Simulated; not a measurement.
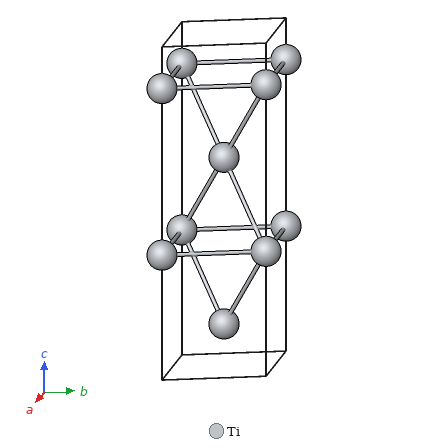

System: Ti, space group Im-3m (No. 229). The picture shows the cell.

The given structure:
```yaml
crystal:
  lattice:
    - [-1.62589, 1.62589, -1.62589]
    - [-1.62589, -1.62589, 1.62589]
    - [0.00000, 6.50358, 6.50358]
  atoms:
    - { symbol: Ti, position: [0.00000, 0.00000, 0.87500] }
    - { symbol: Ti, position: [0.50000, 0.50000, 0.12500] }
    - { symbol: Ti, position: [0.00000, 0.00000, 0.37500] }
    - { symbol: Ti, position: [0.50000, 0.50000, 0.62500] }
```

How it was computed, with an electronic-structure code: rigid opening of a crystal across a plane by lengthening cell vector c along the normal, one cut a cell, unrelaxed, by plane-wave density functional theory with PAW datasets, free energies less that of the undisturbed cell; scalar-relativistic. Level: r2SCAN, no spin polarisation.

- wave cutoff: 500 eV
- k mesh: 22×22×7
- occupations: Gaussian
- smearing width: 0.15 eV
- k shift: (0, 0, 0) (mesh steps)
- start: relaxed
- height of the cut: 0 (fraction of cell vector c)

Predict the separation energy and traction against opening. The opening takes the values 0.0, 0.5, 1.0, 2.0, 3.0 Å.

The separation energy rises from 0.0 mJ/m² at opening 0.0 Å to 3630.1 mJ/m² at 3.0 Å. The traction goes from −0.12 GPa at opening 0.0 Å to 4.72 GPa at 3.0 Å, not monotonically, with a high of 18.78 GPa at 1.0 Å.

```
opening (Å)  separation energy (mJ/m²)  traction (GPa)
        0.0                        0.0           -0.12
        0.5                      372.3           14.19
        1.0                     1235.6           18.78
        2.0                     2834.4           11.81
        3.0                     3630.1            4.72
```

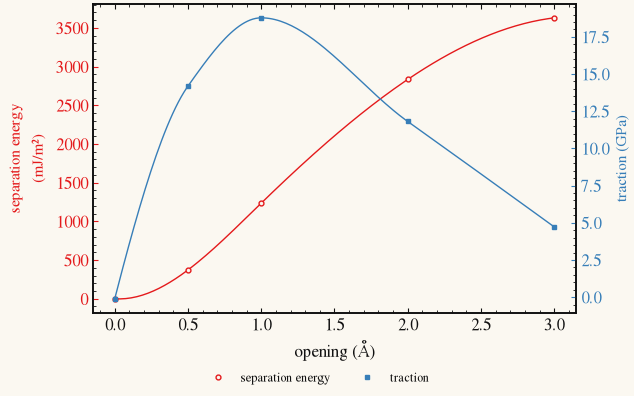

Timing: 5 of the runs behind this (r2SCAN single point; inputs of 4 atoms) took 2 to 3.7 min of wall time each (median 2.3 min), on 2 threads of Intel Xeon at 2.5 GHz (Skylake/Cascade Lake). Launch command: `dft run input.yaml --threads 2 --pin off --max-ram 5120MiB --backend cpu --events-out ev --progress --plain --runs-dir out`. The hosts were shared, so the times are rough. The program was a development build.
